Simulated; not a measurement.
# C: a failed or faulty run and its cure

System: C (Fmmm, 2 atoms in the cell).
Method of the first run: DFT, PBE, all-electron LAPW, scalar-relativistic.

The structure derives from an entry of the Crystallography Open Database. Text and figures count atoms from 1; the logs count them from 0 in places.

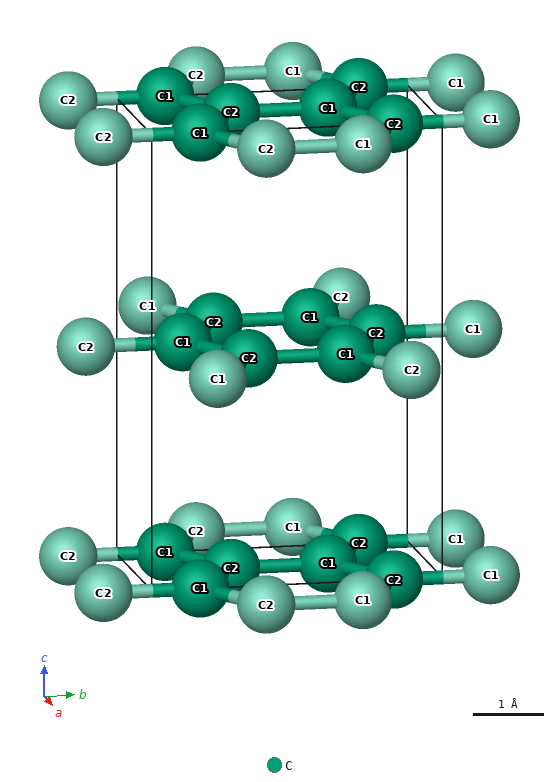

Fig. 1: The structure as given in the input (ball-and-stick view of the cell 4 times as large as that of the calculation, set on its symmetry axes, seen slightly off an axis; neighbours outside the cell are drawn fainter; atoms are numbered from 1 in the order of the input). Near neighbours in the crystal (not all of them lie inside the picture): C has 3 C at 1.42 Å.

The input, the first run:
```yaml
crystal:
  lattice:
    - [0.0, 2.127, 3.348]
    - [1.228, 0.0, 3.348]
    - [1.228, 2.127, 0.0]
  atoms:
    - { symbol: C, position: [0.16667, 0.83333, 0.16667] }
    - { symbol: C, position: [0.83333, 0.16667, 0.83333] }
kpoints:
  mp_grid: { grid: [25, 25, 25] }
scf:
  occupations: { method: fermi_dirac, width: 0.05 }
hamiltonian:
  xc: pbe
  pseudopotentials: { kind: all_electron, lapw: { basis_error: 0.00025 } }
output:
  forces: true
  stress: true
  eigenvalues: true
```

Hardware: 1 thread of an x86-64 CPU, shared host.

Output (the first run):
```
LAPW: plane waves up to 12.818 Å⁻¹, error target 2.5e-4 eV per atom; small_component_spin mean_spin; C in spheres of 0.709 Å, 6 of its electrons in bands, Dirac shells [] (how accurate: hamiltonian.pseudopotentials.lapw.basis_error, Limitations)
Engine: dft, x86_64-unknown-linux-gnu
Pseudopotentials: kind: all_electron
Pseudopotential: C, LAPW, valence charge 6, lapw/all_electron/scalar/gaussian/C, Koelling and Harmon's equation, gaussian nucleus
Functional definition: PBE
  parameter kappa = 0.804
  parameter beta = 0.06672455060314922
  exchange = pbe_x(kappa = kappa, mu = beta*pi^2/3)
  correlation = pbe_c(beta = beta)
Error: memory limit exceeded: the `scf loop` phase needs 3.59 GiB against the run's memory maximum of 2.00 GiB; largest carriers: full-potential basis 2.49 GiB, full-potential states 0.40 GiB, wavefunctions 0.28 GiB, unmodelled-tail allowance 0.28 GiB, plane-wave basis 0.09 GiB; a smaller basis.ecutwfc or, where none is typed, a larger hamiltonian.pseudopotentials.lapw.basis_error lowers the `full-potential` rows, and so do fewer k-points and bands; a spill directory would not be enough: with 2197 of 2197 wavefunction blocks spilled the largest phase would still need 3.31 GiB
with nothing else changed it takes a maximum of at least 3.59 GiB, with nothing to spare, and 3.95 GiB leaves up to a tenth: --max-ram 3.95GiB where that set the maximum, else more of the term that did, and with no share typed, where 3.95 GiB is over 0.88 of the host's memory or its container's limit, a share of 0.88 or more that holds the maximum too (--max-ram-frac F), where one does; The budget is ten elevenths of this run's memory maximum, which was set by `override`, `--max-ram`. Only more of that lifts it, as far as the next of its terms, where there is one: `probe`, the memory found free on the host or within its container's limit (plus what this process already holds); `hard-limit-fraction`, `--max-ram-frac`'s share of the host's memory or its container's limit, at most the whole. Or run on fewer --threads (every phase holds memory for each worker), or reduce the deck (k-points, bands, cutoff, basis.xc_grid; a resume cannot: its deck is fixed); --dry-run prints the memory plan (there is none under scf.eigensolver.kind: dense, nor of a phonons: deck that is refused for the q-mesh of its integrals; under relax.cell it leaves out what runs after the relaxation; the manual's page Python interface lists what else it leaves out, under The engine at run.memory_plan())
```

> What should be changed in this input?

The program refused the input: “memory limit exceeded: the `scf loop` phase needs 3.59 GiB against the run's memory maximum of 2.00 GiB; largest carriers: full-potential basis 2.49 GiB, full-potential states 0.40 GiB, wavefunctions 0.28 GiB, unmodelled-tail allowance 0.28 GiB, plane-wave basis 0.09 GiB …”

A run of the same system that converges differs from this input as follows (lines with − go, lines with + come):
```diff
-  mp_grid: { grid: [25, 25, 25] }
+  mp_grid: { grid: [5, 5, 5] }
```

Output, shortened to warnings, some set-up lines, iterations and results (the second run):
```
Basis set: ecut = 626.0174347076523 eV, 605 PW (Γ), FFT grids on a1−a2−a3, a2, a3, exchange–correlation at level 2
Symmetry: 8 space group operations
k-points: 27 of 125
Initial density: superposition of atomic densities (chi_scale 0.1, normalization cell)
[...]
SCF iter   1: F=—  HF=-2074.870674 eV  |F-HF|=—  |Δ(HF+E_count)|=         —  Δρ=1.28e-1  dr2=2.53e0  ethr=2.10e-2  ⟨swp⟩=2.0  Hψ=1933  notcnv=0
SCF iter   2: F=—  HF=-2073.763924 eV  |F-HF|=—  |Δ(HF+E_count)|=    1.11e0  Δρ=4.49e-2  dr2=2.26e-1  ethr=1.89e-3  ⟨swp⟩=2.0  Hψ=1441  notcnv=0
SCF iter   3: F=—  HF=-2073.684484 eV  |F-HF|=—  |Δ(HF+E_count)|=   7.94e-2  Δρ=7.54e-3  dr2=3.12e-3  ethr=1.88e-3  ⟨swp⟩=3.0  Hψ=878  notcnv=0
SCF iter   4: F=—  HF=-2073.684848 eV  |F-HF|=—  |Δ(HF+E_count)|=         —  Δρ=2.68e-4  dr2=1.16e-5  ethr=2.60e-5  ⟨swp⟩=2.0  Hψ=639  notcnv=0
SCF iter   5: F=—  HF=-2073.684852 eV  |F-HF|=—  |Δ(HF+E_count)|=   4.17e-6  Δρ=7.02e-5  dr2=2.84e-7  ethr=9.69e-8  ⟨swp⟩=3.0  Hψ=703  notcnv=0
SCF iter   6: F=-2073.684853 eV  HF=-2073.684853 eV  |F-HF|=2.20e-9  |Δ(HF+E_count)|=   5.63e-7  Δρ=5.36e-6  dr2=2.05e-9  ethr=2.37e-9  ⟨swp⟩=3.0  Hψ=667  notcnv=0
SCF 1 converged in 6 iterations: F = -2073.684853 eV  dr2 = 2.05e-9
SCF converged after 6 iterations
Free energy (F): -2073.684853 eV
Harris-Foulkes:  -2073.684853 eV  (|F-HF|=2.20e-9)
Internal energy: -2073.684853 eV  (E = F + TS)
E sigma→0 (E₀):  -2073.684853 eV
Fermi energy:    7.321475 eV
--- Per-component energies (eV) ---
  E_band       = -1049.120867
  E_kinetic    = 2067.884054
  E_xc         = -294.553547
  E_electrostatic = -3847.015361  (all electrons and nuclei)
  E_smearing   = -0.000000  (= −TS)
  E_closure    = 0.000000  (closes the sum)
  E_atoms      = -2055.265647  (free atoms, spherical and without spin; not in F)
  Σ components = -2073.684853   (vs F -2073.684853, Δ=0.00e0)
  Basis errors (estimates in eV, not in F): energy 1.7e-4 per atom: plane waves 1.6e-4 (1.0e-4 summed), levels above the bands 8.1e-112, relativity 1.0e-8, radial functions 4.3e-6, core shells 0.0e0; eigenvalues (radial functions only) 5.3e-7; not estimated: angular momenta, meshes, grids; target …
--- Forces (eV/Å), atoms counted from 1 ---
  atom   1  C      0.00000000     0.06890684     0.00000000
  atom   2  C      0.00000000    -0.06890684     0.00000000
  max |Σ_I F_I| component: 0.00e0 eV/Å
--- Stress (GPa, compression-positive) ---
        5.009266       0.000000       0.000000
        0.000000       5.423370       0.000000
        0.000000       0.000000       3.529325
  P = ⅓ Tr σ = 4.6540 GPa (46.540 kbar)
```

The two runs side by side:

```csv
quantity,the first run,the second run
outcome,refused,converged
free energy per atom (eV),–,−1036.8424
pressure (GPa),–,4.65
volume per atom (Å³),–,8.74
largest force (eV/Å),–,0.069
SCF iterations,–,6
irreducible k-points,–,27
plane waves at Γ,–,605
```

Notes on the second run: The k-point mesh may be coarse for a cell of this size, so the results may not be converged.
